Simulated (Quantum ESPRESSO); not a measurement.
# Single-point calculation, with input and output: Al

Al (Fm-3m, 1 atom in the cell), computed with Kohn-Sham DFT of a periodic cell, PBEsol, GBRV 1.5 PBEsol, no spin polarisation (Quantum ESPRESSO 7.5).

The structure derives from an entry of the Crystallography Open Database. Some settings of this run were made unusual or wrong on purpose.

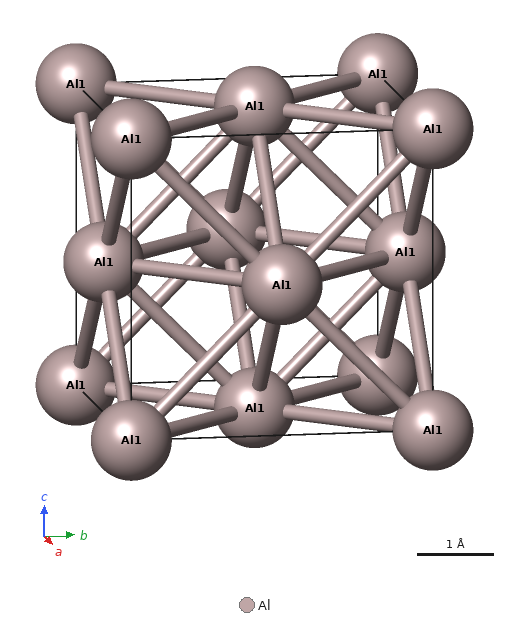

The structure as given in the input (ball-and-stick view of the cell 4 times as large as that of the calculation, set on its symmetry axes, seen slightly off an axis; atoms are numbered from 1 in the order of the input). An atom can appear more than once, as a periodic image.

**Input**
```
&CONTROL
  calculation = 'scf'
  prefix = 'pwscf'
  outdir = './tmp'
  pseudo_dir = './pseudo'
  tprnfor = .true.
  tstress = .true.
  disk_io = 'nowf'
/
&SYSTEM
  ibrav = 0
  nat = 1
  ntyp = 1
  ecutwfc = 45
  ecutrho = 360
  nbnd = 6
  occupations = 'smearing'
  smearing = 'gaussian'
  degauss = 0.07349864
/
&ELECTRONS
  conv_thr = 2d-10
  electron_maxstep = 100
  mixing_beta = 0.5
/
ATOMIC_SPECIES
Al    26.9815 al_pbesol_v1.uspp.F.UPF
CELL_PARAMETERS angstrom
   0.0000000000    2.0248050000    2.0248050000
   2.0248050000    0.0000000000    2.0248050000
   2.0248050000    2.0248050000    0.0000000000
ATOMIC_POSITIONS crystal
Al     0.0000000000    0.0000000000    0.0000000000
K_POINTS automatic
11 11 11 0 0 0
```

Run on 2 threads of Arm Neoverse V1, 24 GiB of memory available, shared host.

Launched with:
```bash
OMP_NUM_THREADS=1 mpirun -n 2 pw.x -nk 2 -in pw.in > pw.out
```

**Log**
```
This program is part of the open-source Quantum ESPRESSO suite
     for quantum simulation of materials; please cite
         "P. Giannozzi et al., J. Phys.:Condens. Matter 21 395502 (2009);
         "P. Giannozzi et al., J. Phys.:Condens. Matter 29 465901 (2017);
         "P. Giannozzi et al., J. Chem. Phys. 152 154105 (2020);
          URL
     in publications or presentations arising from this work. More details at

     Message from routine setup:
     using ibrav=0 with symmetry is DISCOURAGED, use correct ibrav instead

     K-points division:     npool     =       2
     Subspace diagonalization in iterative solution of the eigenvalue problem:
     a serial algorithm will be used

     G-vector sticks info
     --------------------
     sticks:   dense  smooth     PW     G-vecs:    dense   smooth      PW
     Sum         733     367    121                12939     4621     893

     Using Slab Decomposition

     bravais-lattice index     =            0
     lattice parameter (alat)  =       5.4112  a.u.
     unit-cell volume          =     112.0408 (a.u.)^3
     number of atoms/cell      =            1
     number of atomic types    =            1
     number of electrons       =         3.00
     number of Kohn-Sham states=            6
     kinetic-energy cutoff     =      45.0000  Ry
     charge density cutoff     =     360.0000  Ry
     scf convergence threshold =      2.0E-10
     mixing beta               =       0.5000
     number of iterations used =            8  plain     mixing
     Exchange-correlation= SLA  PW   PSX  PSC
                           (   1   4  10   8   0   0   0)

     celldm(1)=   5.411243  celldm(2)=   0.000000  celldm(3)=   0.000000
     celldm(4)=   0.000000  celldm(5)=   0.000000  celldm(6)=   0.000000

     crystal axes: (cart. coord. in units of alat)
               a(1) = (   0.000000   0.707107   0.707107 )
               a(2) = (   0.707107   0.000000   0.707107 )
               a(3) = (   0.707107   0.707107   0.000000 )

     reciprocal axes: (cart. coord. in units 2 pi/alat)
               b(1) = ( -0.707107  0.707107  0.707107 )
               b(2) = (  0.707107 -0.707107  0.707107 )
               b(3) = (  0.707107  0.707107 -0.707107 )

     PseudoPot. # 1 for Al read from file:
     al_pbesol_v1.uspp.F.UPF
     Pseudo is Ultrasoft + core correction, Zval =  3.0
     Generated by new atomic code, or converted to UPF format
     Using radial grid of  893 points,  3 beta functions with:
                l(1) =   0
                l(2) =   1
                l(3) =   2
     Q(r) pseudized with  8 coefficients,  rinner =    0.900   0.900   0.900
                                                       0.900   0.900

     atomic species   valence    mass     pseudopotential
     Al                3.00    26.98150     Al( 1.00)

     48 Sym. Ops., with inversion, found

   Cartesian axes

     site n.     atom                  positions (alat units)
         1        Al     tau(   1) = (   0.0000000   0.0000000   0.0000000  )

     number of k points=    56  Gaussian smearing, width (Ry)=  0.0735
                       cart. coord. in units 2pi/alat
        k(    1) = (   0.0000000   0.0000000   0.0000000), wk =   0.0015026
        k(    2) = (   0.0642824   0.0642824  -0.0642824), wk =   0.0120210
        k(    3) = (   0.1285649   0.1285649  -0.1285649), wk =   0.0120210
        k(    4) = (   0.1928473   0.1928473  -0.1928473), wk =   0.0120210
        k(    5) = (   0.2571297   0.2571297  -0.2571297), wk =   0.0120210
        k(    6) = (   0.3214122   0.3214122  -0.3214122), wk =   0.0120210
        k(    7) = (   0.1285649   0.0000000  -0.0000000), wk =   0.0090158
        k(    8) = (   0.1928473   0.0642824  -0.0642824), wk =   0.0360631
        k(    9) = (   0.2571297   0.1285649  -0.1285649), wk =   0.0360631
        k(   10) = (   0.3214122   0.1928473  -0.1928473), wk =   0.0360631
        k(   11) = (   0.3856946   0.2571297  -0.2571297), wk =   0.0360631
        k(   12) = (  -0.2571297  -0.3856946   0.3856946), wk =   0.0360631
        k(   13) = (  -0.1928473  -0.3214122   0.3214122), wk =   0.0360631
        k(   14) = (  -0.1285649  -0.2571297   0.2571297), wk =   0.0360631
        k(   15) = (  -0.0642824  -0.1928473   0.1928473), wk =   0.0360631
        k(   16) = (  -0.0000000  -0.1285649   0.1285649), wk =   0.0180316
        k(   17) = (   0.2571297   0.0000000  -0.0000000), wk =   0.0090158
        k(   18) = (   0.3214122   0.0642824  -0.0642824), wk =   0.0360631
        k(   19) = (   0.3856946   0.1285649  -0.1285649), wk =   0.0360631
        k(   20) = (   0.4499770   0.1928473  -0.1928473), wk =   0.0360631
        k(   21) = (  -0.1928473  -0.4499770   0.4499770), wk =   0.0360631
        k(   22) = (  -0.1285649  -0.3856946   0.3856946), wk =   0.0360631
        k(   23) = (  -0.0642824  -0.3214122   0.3214122), wk =   0.0360631
        k(   24) = (   0.0000000  -0.2571297   0.2571297), wk =   0.0180316
        k(   25) = (   0.3856946   0.0000000  -0.0000000), wk =   0.0090158
        k(   26) = (   0.4499770   0.0642824  -0.0642824), wk =   0.0360631
        k(   27) = (   0.5142595   0.1285649  -0.1285649), wk =   0.0360631
        k(   28) = (  -0.1285649  -0.5142595   0.5142595), wk =   0.0360631
        k(   29) = (  -0.0642824  -0.4499770   0.4499770), wk =   0.0360631
        k(   30) = (  -0.0000000  -0.3856946   0.3856946), wk =   0.0180316
        k(   31) = (   0.5142595   0.0000000  -0.0000000), wk =   0.0090158
        k(   32) = (   0.5785419   0.0642824  -0.0642824), wk =   0.0360631
        k(   33) = (  -0.0642824  -0.5785419   0.5785419), wk =   0.0360631
        k(   34) = (  -0.0000000  -0.5142595   0.5142595), wk =   0.0180316
        k(   35) = (   0.6428243  -0.0000000   0.0000000), wk =   0.0090158
        k(   36) = (  -0.0000000  -0.6428243   0.6428243), wk =   0.0180316
        k(   37) = (   0.2571297   0.1285649   0.0000000), wk =   0.0360631
        k(   38) = (   0.3214122   0.1928473  -0.0642824), wk =   0.0721262
        k(   39) = (   0.3856946   0.2571297  -0.1285649), wk =   0.0721262
        k(   40) = (  -0.2571297  -0.3856946   0.5142595), wk =   0.0721262
        k(   41) = (   0.3856946   0.1285649  -0.0000000), wk =   0.0360631
        k(   42) = (   0.4499770   0.1928473  -0.0642824), wk =   0.0721262
        k(   43) = (  -0.1928473  -0.4499770   0.5785419), wk =   0.0721262
        k(   44) = (  -0.1285649  -0.3856946   0.5142595), wk =   0.0721262
        k(   45) = (  -0.0642824  -0.3214122   0.4499770), wk =   0.0721262
        k(   46) = (   0.0000000  -0.2571297   0.3856946), wk =   0.0360631
        k(   47) = (   0.5142595   0.1285649   0.0000000), wk =   0.0360631
        k(   48) = (  -0.1285649  -0.5142595   0.6428243), wk =   0.0721262
        k(   49) = (  -0.0642824  -0.4499770   0.5785419), wk =   0.0721262
        k(   50) = (   0.0000000  -0.3856946   0.5142595), wk =   0.0360631
        k(   51) = (  -0.0642824  -0.5785419   0.7071068), wk =   0.0360631
        k(   52) = (  -0.0000000  -0.5142595   0.6428243), wk =   0.0360631
        k(   53) = (  -0.1928473  -0.4499770   0.7071068), wk =   0.0360631
        k(   54) = (  -0.1285649  -0.3856946   0.6428243), wk =   0.0721262
        k(   55) = (  -0.0642824  -0.4499770   0.7071068), wk =   0.0360631
        k(   56) = (   0.0000000  -0.3856946   0.6428243), wk =   0.0360631

     Dense  grid:    12939 G-vectors     FFT dimensions: (  36,  36,  36)

     Smooth grid:     4621 G-vectors     FFT dimensions: (  24,  24,  24)

     Initial potential from superposition of free atoms

     starting charge       2.9976, renormalised to       3.0000
     Starting wfcs are    4 randomized atomic wfcs +    2 random wfcs

     Self-consistent Calculation

     iteration #  1     ecut=    45.00 Ry     beta= 0.50
     Davidson diagonalization with overlap
     ethr =  1.00E-02,  avg # of iterations =  5.7

     Threshold (ethr) on eigenvalues was too large:
     Diagonalizing with lowered threshold

     Davidson diagonalization with overlap
     ethr =  1.97E-04,  avg # of iterations =  2.1

     total energy              =      -6.67203606 Ry
     estimated scf accuracy    <       0.00590371 Ry

     iteration #  2     ecut=    45.00 Ry     beta= 0.50
     Davidson diagonalization with overlap
     ethr =  1.97E-04,  avg # of iterations =  1.0

     total energy              =      -6.67162886 Ry
     estimated scf accuracy    <       0.00121272 Ry

     iteration #  3     ecut=    45.00 Ry     beta= 0.50
     Davidson diagonalization with overlap
     ethr =  4.04E-05,  avg # of iterations =  1.3

     total energy              =      -6.67167912 Ry
     estimated scf accuracy    <       0.00000300 Ry

     iteration #  4     ecut=    45.00 Ry     beta= 0.50
     Davidson diagonalization with overlap
     ethr =  9.99E-08,  avg # of iterations =  3.6

     total energy              =      -6.67168019 Ry
     estimated scf accuracy    <       0.00000001 Ry

     iteration #  5     ecut=    45.00 Ry     beta= 0.50
     Davidson diagonalization with overlap
     ethr =  4.21E-10,  avg # of iterations =  1.9

     total energy              =      -6.67168020 Ry
     estimated scf accuracy    <          1.9E-09 Ry

     iteration #  6     ecut=    45.00 Ry     beta= 0.50
     Davidson diagonalization with overlap
     ethr =  6.21E-11,  avg # of iterations =  1.0

     End of self-consistent calculation

          k = 0.0000 0.0000 0.0000 (   537 PWs)   bands (ev):

    -3.3373  20.3541  20.3541  21.5777  21.5777  21.5777

          k = 0.0643 0.0643-0.0643 (   555 PWs)   bands (ev):

    -3.1136  17.4116  19.6604  19.6604  22.3315  22.5947

          k = 0.1286 0.1286-0.1286 (   567 PWs)   bands (ev):

    -2.4443  13.7907  18.9174  18.9174  22.1241  23.4334

          k = 0.1928 0.1928-0.1928 (   573 PWs)   bands (ev):

    -1.3346  10.3790  18.5065  18.5065  21.9216  21.9686

          k = 0.2571 0.2571-0.2571 (   580 PWs)   bands (ev):

     0.2061   7.2794  18.4591  18.4591  20.5649  20.5649

          k = 0.3214 0.3214-0.3214 (   574 PWs)   bands (ev):

     2.1629   4.5376  18.7745  18.7745  19.5087  19.5087

          k = 0.1286 0.0000-0.0000 (   564 PWs)   bands (ev):

    -3.0391  18.3976  18.3976  18.7657  20.9215  23.9435

          k = 0.1928 0.0643-0.0643 (   564 PWs)   bands (ev):

    -2.5185  15.1073  17.4755  18.8287  21.2584  22.0649

          k = 0.2571 0.1286-0.1286 (   573 PWs)   bands (ev):

    -1.5560  11.6482  16.9217  18.4734  19.7503  23.4257

          k = 0.3214 0.1928-0.1928 (   575 PWs)   bands (ev):

    -0.1596   8.4532  16.7425  18.1550  18.3486  22.9943

          k = 0.3857 0.2571-0.2571 (   577 PWs)   bands (ev):

     1.6584   5.5954  16.9212  16.9399  18.5828  21.8361

          k =-0.2571-0.3857 0.3857 (   573 PWs)   bands (ev):

     3.0854   3.9068  16.0685  17.5137  19.2017  21.0271

          k =-0.1928-0.3214 0.3214 (   579 PWs)   bands (ev):

     1.0068   6.5061  15.6064  18.4574  20.2003  20.5893

          k =-0.1286-0.2571 0.2571 (   572 PWs)   bands (ev):

    -0.6726   9.4773  15.5405  19.7224  20.5602  21.5556

          k =-0.0643-0.1928 0.1928 (   568 PWs)   bands (ev):

    -1.9255  12.7506  15.8845  20.6492  21.4886  23.1342

          k =-0.0000-0.1286 0.1286 (   559 PWs)   bands (ev):

    -2.7414  15.9524  16.9058  20.9294  21.8525  23.0205

          k = 0.2571 0.0000-0.0000 (   572 PWs)   bands (ev):

    -2.1477  16.4064  16.4064  16.6136  19.3015  19.6508

          k = 0.3214 0.0643-0.0643 (   574 PWs)   bands (ev):

    -1.3349  13.2346  15.7157  17.0497  17.2533  20.1547

          k = 0.3857 0.1286-0.1286 (   571 PWs)   bands (ev):

    -0.0871  10.0051  15.4046  15.4189  17.0477  22.2667

          k = 0.4500 0.1928-0.1928 (   577 PWs)   bands (ev):

     1.5844   7.0580  14.0207  15.4734  17.1953  24.5298

          k =-0.1928-0.4500 0.4500 (   570 PWs)   bands (ev):

     3.6486   4.4759  13.0172  15.9221  17.7141  23.6232

          k =-0.1286-0.3857 0.3857 (   570 PWs)   bands (ev):

     2.2347   6.1379  12.4258  16.7494  18.6232  23.0673

          k =-0.0643-0.3214 0.3214 (   571 PWs)   bands (ev):

     0.4246   8.9272  12.2850  17.9494  19.9061  22.8627

          k = 0.0000-0.2571 0.2571 (   568 PWs)   bands (ev):

    -0.9666  11.6067  12.9957  19.5010  21.5091  22.6470

          k = 0.3857 0.0000-0.0000 (   568 PWs)   bands (ev):

    -0.6734  14.8919  14.8919  14.8949  14.9016  18.2560

          k = 0.4500 0.0643-0.0643 (   570 PWs)   bands (ev):

     0.4224  11.8658  12.9561  14.4499  15.7506  18.9837

          k = 0.5143 0.1286-0.1286 (   572 PWs)   bands (ev):

     1.9409   8.8929  11.3973  14.3896  15.9728  21.3567

          k =-0.1286-0.5143 0.5143 (   567 PWs)   bands (ev):

     3.8588   6.2152  10.2482  14.7108  16.4040  24.2431

          k =-0.0643-0.4500 0.4500 (   571 PWs)   bands (ev):

     3.8758   6.1462   9.5580  15.4130  17.2069  25.9050

          k =-0.0000-0.3857 0.3857 (   570 PWs)   bands (ev):

     1.9466   8.3053   9.7701  16.4945  18.3898  25.4714

          k = 0.5143 0.0000-0.0000 (   568 PWs)   bands (ev):

     1.3626  10.8283  13.7418  13.8781  13.8781  17.2581

          k = 0.5785 0.0643-0.0643 (   573 PWs)   bands (ev):

     2.7190   9.1092  11.0709  13.6888  14.9180  18.2391

          k =-0.0643-0.5785 0.5785 (   570 PWs)   bands (ev):

     4.4455   7.7891   8.4258  13.8816  15.4170  20.8807

          k =-0.0000-0.5143 0.5143 (   574 PWs)   bands (ev):

     5.8974   6.0971   7.5404  14.4565  16.1313  24.0417

          k = 0.6428-0.0000 0.0000 (   584 PWs)   bands (ev):

     3.8810   7.2870  13.1585  13.3706  13.3706  16.7327

          k =-0.0000-0.6428 0.6428 (   578 PWs)   bands (ev):

     4.9915   6.3296  10.7924  13.4349  14.6380  17.9843

          k = 0.2571 0.1286 0.0000 (   568 PWs)   bands (ev):

    -1.8516  13.7948  14.9658  19.5247  19.6941  21.3747

          k = 0.3214 0.1928-0.0643 (   573 PWs)   bands (ev):

    -0.7462  10.8486  14.1014  17.6883  19.8990  22.8474

          k = 0.3857 0.2571-0.1286 (   576 PWs)   bands (ev):

     0.7883   7.8144  13.9927  16.1908  19.9448  22.1578

          k =-0.2571-0.3857 0.5143 (   570 PWs)   bands (ev):

     2.7354   5.0983  14.2985  15.0869  20.2797  21.1151

          k = 0.3857 0.1286-0.0000 (   573 PWs)   bands (ev):

    -0.3800  12.1581  13.4031  15.1902  18.1571  20.0935

          k = 0.4500 0.1928-0.0643 (   572 PWs)   bands (ev):

     1.0045   9.4710  12.7331  13.5559  18.6784  21.9140

          k =-0.1928-0.4500 0.5785 (   569 PWs)   bands (ev):

     2.8036   6.6951  12.1646  13.0002  19.0142  23.7380

          k =-0.1286-0.3857 0.5143 (   569 PWs)   bands (ev):

     4.2152   5.0252  11.3313  13.5583  19.6502  23.0484

          k =-0.0643-0.3214 0.4500 (   567 PWs)   bands (ev):

     2.1617   7.5392  10.9263  14.5498  20.6300  22.5447

          k = 0.0000-0.2571 0.3857 (   572 PWs)   bands (ev):

     0.4970   9.9586  11.3977  15.9350  21.8777  21.8857

          k = 0.5143 0.1286 0.0000 (   578 PWs)   bands (ev):

     1.6521  11.0611  11.0686  12.4240  17.0927  19.1587

          k =-0.1286-0.5143 0.6428 (   571 PWs)   bands (ev):

     3.2910   8.6204   9.6938  12.0137  17.8990  21.2399

          k =-0.0643-0.4500 0.5785 (   567 PWs)   bands (ev):

     5.2779   6.1361   8.7205  12.4272  18.5090  24.1661

          k = 0.0000-0.3857 0.5143 (   574 PWs)   bands (ev):

     3.9449   7.2018   8.6486  13.2866  19.4105  25.1182

          k =-0.0643-0.5785 0.7071 (   575 PWs)   bands (ev):

     4.1637   7.5647  10.5111  11.8640  16.5555  18.6680

          k =-0.0000-0.5143 0.6428 (   572 PWs)   bands (ev):

     5.5444   6.8837   8.3997  11.7354  17.6348  21.0056

          k =-0.1928-0.4500 0.7071 (   567 PWs)   bands (ev):

     2.5169   8.8573  10.2684  12.0003  20.8839  22.2615

          k =-0.1286-0.3857 0.6428 (   566 PWs)   bands (ev):

     4.4262   6.7021  10.0235  10.9058  21.7570  22.6483

          k =-0.0643-0.4500 0.7071 (   568 PWs)   bands (ev):

     5.0083   8.3060   8.3542   9.8632  20.3621  21.9232

          k = 0.0000-0.3857 0.6428 (   578 PWs)   bands (ev):

     6.3947   6.6496   8.0481   9.9087  21.5593  24.2781

     the Fermi energy is     7.7778 ev

!    total energy              =      -6.67168020 Ry
     estimated scf accuracy    <          5.2E-11 Ry
     smearing contrib. (-TS)   =      -0.01442262 Ry
     internal energy E=F+TS    =      -6.65725758 Ry

     The total energy is F=E-TS. E is the sum of the following terms:
     one-electron contribution =       2.97536083 Ry
     hartree contribution      =       0.00817296 Ry
     xc contribution           =      -4.24870652 Ry
     ewald contribution        =      -5.39208485 Ry

     convergence has been achieved in   6 iterations

     Forces acting on atoms (cartesian axes, Ry/au):

     atom    1 type  1   force =     0.00000000    0.00000000    0.00000000

     Total force =     0.000000     Total SCF correction =     0.000000

     Computing stress (Cartesian axis) and pressure

          total   stress  (Ry/bohr**3)                   (kbar)     P=      -13.79
  -0.00009377  -0.00000000  -0.00000000          -13.79       -0.00       -0.00
  -0.00000000  -0.00009377  -0.00000000           -0.00      -13.79       -0.00
  -0.00000000  -0.00000000  -0.00009377           -0.00       -0.00      -13.79

=------------------------------------------------------------------------------=
   JOB DONE.
=------------------------------------------------------------------------------=
```

**What the run reported**

| quantity | value |
| --- | --- |
| outcome | converged |
| space group (tolerance 0.01 Å) | Fm-3m (225) |
| electrons treated | 3 |
| free energy | −90.7728 eV |
| Fermi energy | 7.778 eV |
| gap on the k-point mesh | none (metallic) |
| pressure | −1.38 GPa |
| largest force (length of the vector) | under 0.001 eV/Å |
| wall time | 2.2 s (CPU time 4.2 s) |
| peak memory | 0.1 GiB |

**What went wrong**

Some settings of this run were drawn to be unusual or wrong (smearing set to gaussian (from fermi-dirac); width set to 1.0 (from 0.05)). It converged; results that depend on the unusual settings are not reference values.
